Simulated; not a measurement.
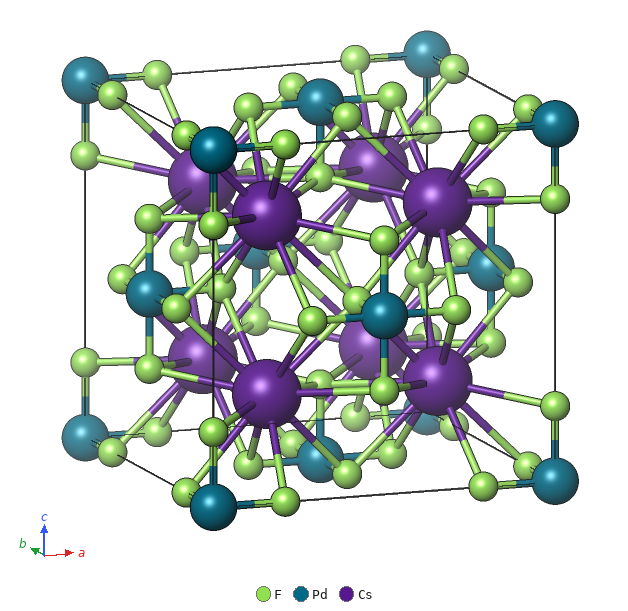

Crystal structure, ball-and-stick style, seen slightly off an axis. The frame is the conventional unit cell; atoms at its boundary are shown with their periodic copies.

The composition is Cs2PdF6.

> To which atoms is each Cs bonded?

Each Cs has twelve F.

> What is the topology of the bonding, in broad terms?

With all bonds counted the structure is a three-dimensional framework. Leaving out the bonds to Cs, what remains is separate PdF6 groups.

Shown is a structure as deposited in the Crystallography Open Database, scaled to 97.2 % of the listed volume, as it stood before any relaxation. It was run through an electronic-structure code as a DFT input.

At this level of theory the cell isn't at rest (compressed, at 7 GPa and force components up to 1.5 eV/Å), so its distances can differ from those at equilibrium, the more so the softer the solid.

Cost: the run behind this (9 atoms in its input) took 79 s (wall time) on one thread (processor not recorded). Launch command: `dft run input.yaml --threads 1 --pin off --max-ram 2560MiB --backend cpu --events-out ev --progress --plain --runs-dir out`. The program was a development build.
